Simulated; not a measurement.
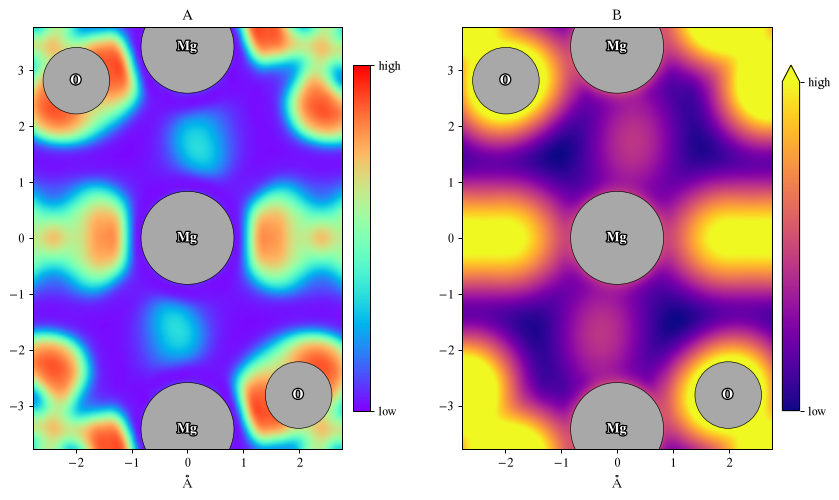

MgO₂: 2 fields on the (011) plane of the conventional cell, with unlabelled colour scales. Grey discs cover the atomic cores.

Space group Pa-3; a structure from a database of computed crystals, not necessarily the ambient phase; changed on purpose from its base cell (all atoms moved at random, sigma 0.05 A a component; relaxed back).

Computed with DFT r2SCAN, scalar-relativistic, plane waves, PAW.

Q: Which field does each panel show? The fields are: electron localisation function and valence pseudo-density.

A: Panel A: electron localisation function. Panel B: valence pseudo-density. From the grid: Mg–O (2.08 Å): ρ at the midpoint is about 0.36 e/Å³; the ELF peaks at about 0.90 in the valence shell of O, 0.8 Å from its nucleus, and is about 0.40 at the midpoint (a closed-shell, largely ionic contact).

Time and hardware: the r2SCAN cell relaxation behind this (12 atoms in its input) needed 3.1 min of wall time on 2 threads of Intel Xeon 6975P-C (Granite Rapids), with a peak memory of 1.1 GiB. The host was shared, so the time is rough. The program was a development build.
